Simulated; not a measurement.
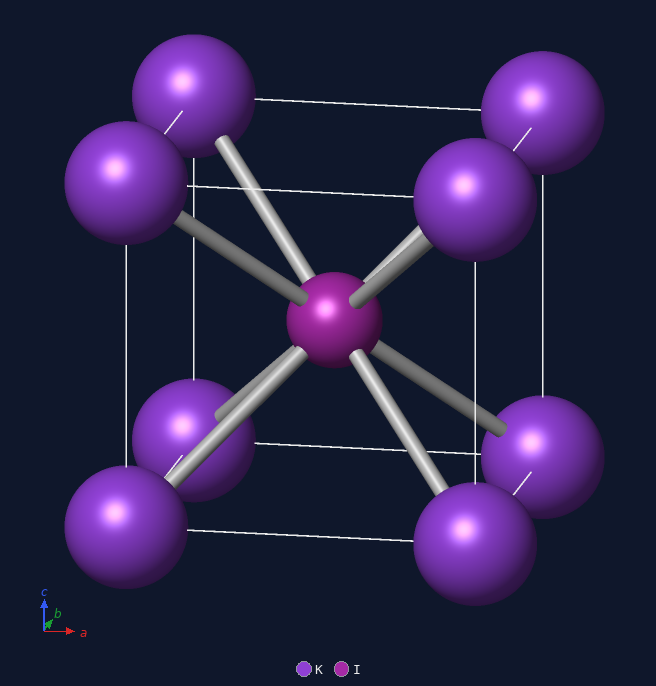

Drawn in the ball-and-stick manner and seen slightly off an axis. Thin lines show the conventional unit cell, with boundary atoms drawn in all their periodic places.

KI, space group Pm-3m (No. 221), a = 4.29 Å, b = 4.29 Å, c = 4.29 Å, α = 90.00°, β = 90.00°, γ = 90.00°.

Level of theory and settings: unnamed code, G0W0 on HSE06, plane waves, PAW, a plane-wave cutoff of 420 eV, a 4×4×4 k-point grid, no spin polarisation.

### What is the band gap, if any?

An insulator with a GW gap of 5.72 eV on the k-mesh; by the Kohn–Sham levels that the GW step starts from, with a gap of 4.31 eV, indirect; the smallest direct gap is 4.70 eV.

The structure comes from a structure listed in the Materials Project. Earlier steps of the study may have refined or changed the cell and positions. An electronic-structure calculation with the program was run on it.

Cost: the run behind this (2 atoms in its input) took 3.3 min of wall time on 2 threads of Arm Neoverse V1, with a peak memory of 1.2 GiB. The host was shared, and the program was a development build.
